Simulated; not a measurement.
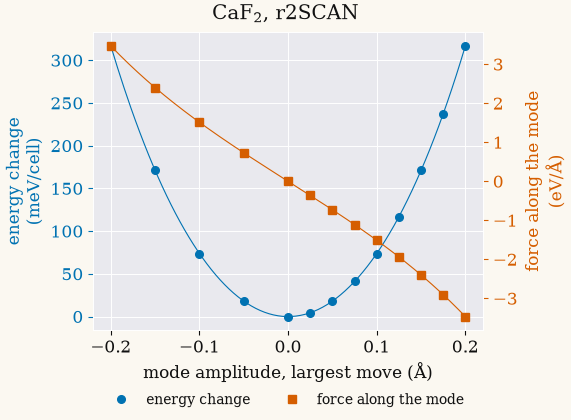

The plot gives the computed energy change and force along the mode against mode amplitude for CaF₂, space group Fm-3m (No. 225).

Starting cell:
```yaml
crystal:
  lattice:
    - [0.00000, 2.73125, 2.73125]
    - [2.73125, 0.00000, 2.73125]
    - [2.73125, 2.73125, 0.00000]
  atoms:
    - { symbol: Ca, position: [0.00000, 0.00000, 0.00000] }
    - { symbol: F, position: [0.25000, 0.25000, 0.25000] }
    - { symbol: F, position: [0.75000, 0.75000, 0.75000] }
```

Displacement pattern for amplitude 1 (x, y, z for each atom, in the order of the cell):
```tsv
atom	x	y	z
Ca1	0.00	0.00	0.00
F2	0.00	1.00	0.00
F3	0.00	-1.00	0.00
```

Computed with an electronic-structure code: a normal mode of the cell frozen into a crystal at growing amplitude, by plane-wave density functional theory with PAW datasets, free energies less that of the undisturbed cell; scalar-relativistic. Level: r2SCAN, no spin polarisation.

wave cutoff 500 eV; k mesh 8×8×8; occupations Gaussian; smearing width 0.05 eV; k shift (0, 0, 0) (mesh steps); start as given.

The points at mode amplitude −0.15, −0.05, 0.1 and 0.2 follow from computed ones by symmetry.

**Is the given structure stable along this path?**

Yes: the energy rises on both sides of the starting structure, which is therefore a minimum along this path.

**Read off the course of the force along the mode.**

It falls from 3.47 eV/Å at mode amplitude −0.200 Å to −3.47 eV/Å at 0.200 Å, and changes sign near 0.000 Å.

**What does the calculation give for the harmonic force constant k (E = k x²/2 near the start)?**

14.4 eV/Å².

**What does the calculation give for the phonon wavenumber?**

321 cm⁻¹.

Caveats: reference crystal is not relaxed.

Time and hardware: 9 of the runs behind this (r2SCAN single point; inputs of 3 atoms) needed 2.6 to 7.8 s of wall time each (median 7.4 s), on 1 to 2 threads of Arm Neoverse V2 or Intel Xeon at 2.5 GHz (Skylake/Cascade Lake). Launch command of the longest: `dft run input.yaml --threads 2 --pin off --max-ram 5120MiB --backend cpu --events-out ev --progress --plain --runs-dir out`. The hosts were shared, and the program was a development build.
